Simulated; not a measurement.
## SbPt (space group P6_3/mmc, No. 194): the states at the Fermi level

The calculation's input:

```yaml
crystal:
  lattice:
    - [4.12, 0.0, 0.0]
    - [-2.06, 3.56802466, 0.0]
    - [0.0, 0.0, 5.47]
  atoms:
    - { symbol: Sb, position: [0.33333333, 0.66666667, 0.25] }
    - { symbol: Sb, position: [0.66666667, 0.33333333, 0.75] }
    - { symbol: Pt, position: [0.0, 0.0, 0.0] }
    - { symbol: Pt, position: [0.0, 0.0, 0.5] }
basis:
  ecutwfc: 420
kpoints:
  mp_grid: { grid: [12, 12, 8] }
hamiltonian:
  xc: pbe
scf:
  occupations: { method: gaussian, width: 0.05 }
output:
  forces: true
  eigenvalues: true
  eigenstates:
    nscf_kmesh: { grid: [30, 30, 20] }
    top_band: c6
    de_dk: true
    localisation: true
  stress: true
checkpoint:
  write: ck
  compress: false
  write_wavefunctions: false
  write_every: 100000
```

Run with:

```sh
dft run input.yaml --threads 1 --pin off --max-ram 3072MiB --backend cpu --events-out ev --progress --plain --runs-dir out
```

The calculation used an electronic-structure code, DFT PBE, scalar-relativistic, plane waves, PAW; levels and slopes on a dense k mesh at the converged density. No spin polarisation. The levels come from a k mesh of 30×30×20 points. Cell and positions as given, without relaxation (residual pressure 9 GPa).

## 1. The sheets

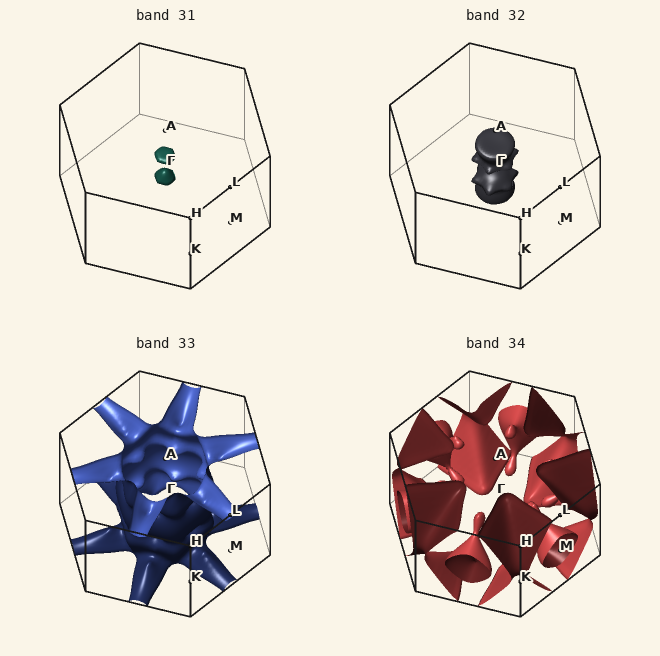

Computed Fermi surface of this crystal. Each panel holds one band. The brighter face of a sheet looks towards empty states.

Q: What does each sheet look like, and where are the electron and hole pockets?

A: Four bands cross the Fermi level; this is a three-dimensional metal.

Band 31: two hole pockets on the Γ–A line (each 0.07 % of the zone).
Band 32: two hole pockets on the Γ–A line (each 0.82 % of the zone).
Band 33: an open hole network that joins neighbouring zones in all directions (24 % of the zone).
Band 34: three electron pockets centred at M (each 1.9 % of the zone) and two open electron tubes parallel to Γ–A.
A pocket cut by a face of the zone is counted once with the part on the opposite face.

Q: How large are the density of states and the plasma frequency?

A: The density of states at the Fermi level is 1.9 states/eV per primitive cell. The intraband plasma frequencies along the cartesian axes x, y and z of the cell as given are 6.3, 6.3 and 5.8 eV.

## 2. Speeds

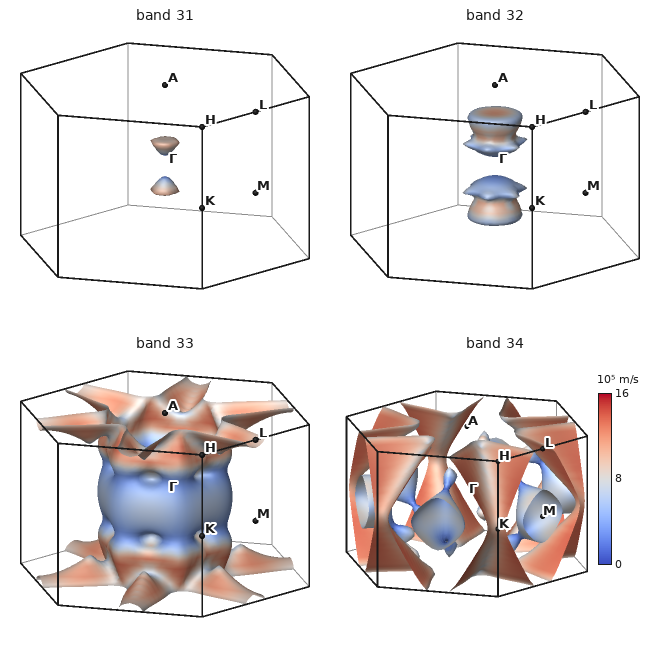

Fermi surface of this crystal, coloured by the Fermi speed.

Q: Give the range and mean of the Fermi speed for each band.

A: Band 31: 4.5 to 10 × 10⁵ m/s over most of the sheet, 8.7 × 10⁵ m/s on average over states. Band 32: 4.1 to 11 × 10⁵ m/s over most of the sheet, 6.7 × 10⁵ m/s on average over states. Band 33: 3.7 to 12 × 10⁵ m/s over most of the sheet, 7.3 × 10⁵ m/s on average over states. Band 34: 3.1 to 13 × 10⁵ m/s over most of the sheet, 8.0 × 10⁵ m/s on average over states.

Q: Which of these bands adds most to the density of states at the Fermi level?

A: Band 34, with 0.99 of 1.9 states/eV per cell.

## 3. Cuts and bands

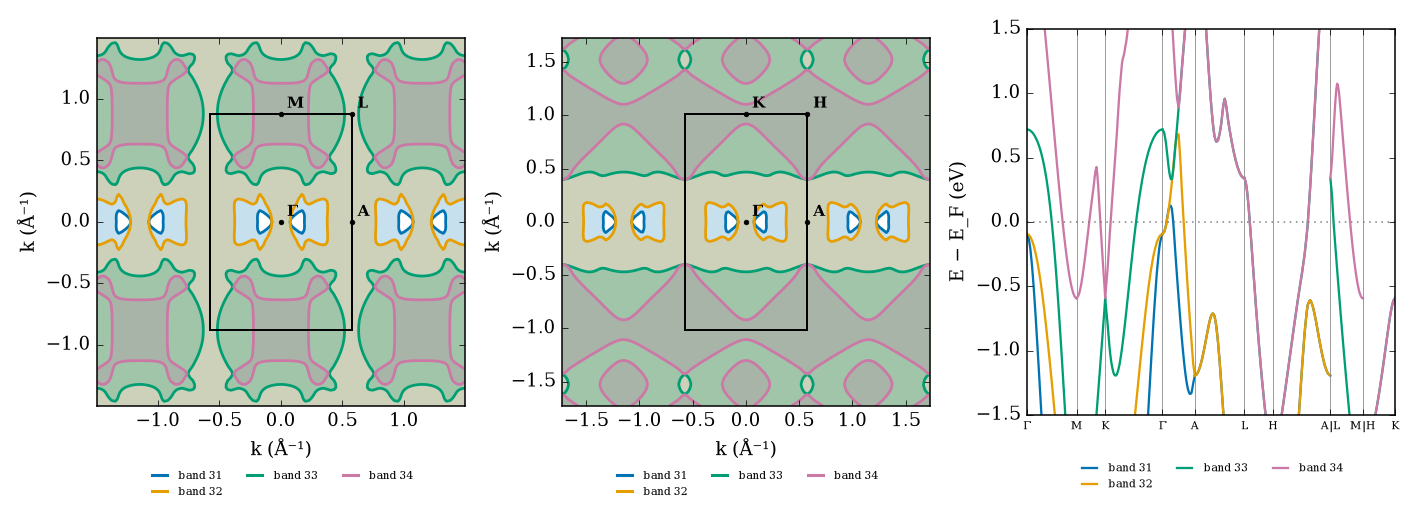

This crystal: cuts through the Fermi surface in the plane through Γ, A and M and the plane through Γ, A and K, filled states shaded, and the bands that cross the Fermi level.

Q: Give each band's level at the labelled points, in eV from the Fermi level.

A:
```tsv
band	Γ	A	K	H	M	L
band 31	−0.09	−1.20	below	below	below	below
band 32	−0.09	−1.20	below	below	below	below
band 33	+0.72	above	−0.59	below	below	+0.34
band 34	above	above	−0.59	below	−0.59	+0.34
```

Negative values are filled states; "above" and "below" lie outside the plotted window.

## 4. Weight on the atoms

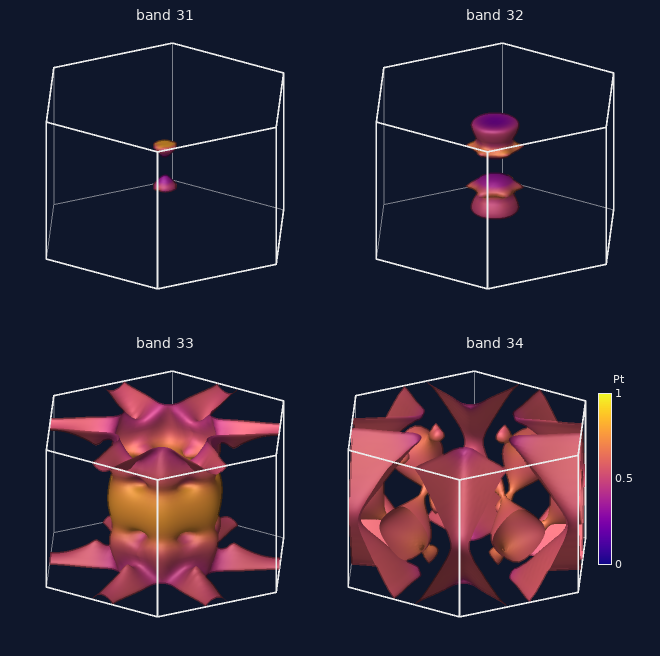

Fermi surface of this crystal, coloured by the weight of the states on Pt (Voronoi cells).

Q: How much Pt character do the sheets have, and what else?

A: Band 31: Pt (51 %) and Sb (49 %). Band 32: Sb (51 %) and Pt (49 %). Band 33: Pt (63 %) and Sb (37 %). Band 34: Pt (59 %) and Sb (41 %).

Spin-orbit coupling is left out; with Sb and Pt it can split, shift or remove sheets. Necks and pockets thinner than about two mesh steps aren't resolved, so separate pockets may in truth be joined.

The run (self-consistency and the dense mesh) took 64 s on 1 thread of AMD EPYC 9R45 96-Core Processor (Zen 5), with other jobs on the host, peak memory 1.5 GiB.
